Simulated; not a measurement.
System: WS₂, space group P-6m2 (No. 187).

The given structure:
```xyz
3
Lattice="3.1458 0.0000 0.0000 -1.5729 2.7243 0.0000 0.0000 0.0000 16.9534" Properties=species:S:1:pos:R:3 pbc="T T T"
W     0.0000    1.8162    0.0000
S     1.5729    0.9081   15.3865
S     1.5729    0.9081    1.5669
```

How it was computed, with an electronic-structure code: one atom of a crystal moved over a plane, all else fixed, by plane-wave density functional theory with PAW datasets, free energies less that of the undisturbed cell. Level: PBEsol, no spin polarisation.

| setting | value |
| --- | --- |
| wave cutoff | 420 eV |
| k mesh | 12×12×2 |
| occupations | Gaussian |
| smearing width | 0.05 eV |
| k shift | (0, 0, 0) (mesh steps) |
| start | relaxed |
| moved atom | 1 |
| direction 1 | (1, 0, 0) (Cartesian unit vector) |
| direction 2 | (0, 1, 0) (Cartesian unit vector) |

Describe the result: the map of the energy change over displacement d2 and displacement d1. The grid: displacement d2 −0.2, −0.1, 0, 0.1, 0.2 Å; displacement d1 −0.2, −0.1, 0, 0.1, 0.2 Å.

At the origin the energy is lower than all eight neighbouring grid points, so a minimum lies at or close to the given structure. The energy change is least, 0.0000 eV/cell, at displacement d2 of 0 Å and displacement d1 of 0 Å, and largest, 0.8870 eV/cell, at displacement d2 of −0.2 Å and displacement d1 of −0.2 Å (and at equivalent points).

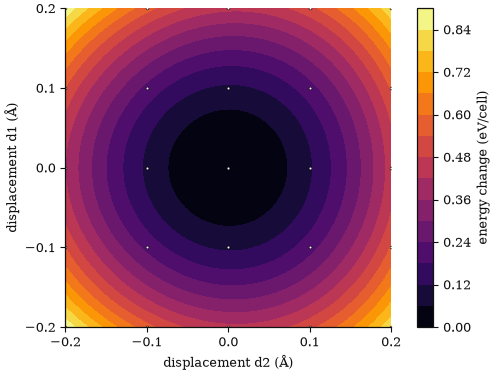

Timing: 15 of the runs behind this (PBEsol single point; inputs of 3 atoms) took 6.4 to 24 s of wall time each (median 16 s), on 2 threads of Arm Neoverse V1. Launch command: `dft run input.yaml --threads 2 --pin off --max-ram 5120MiB --backend cpu --events-out ev --progress --plain --runs-dir out`. The hosts were shared with other jobs. The program was a development build.
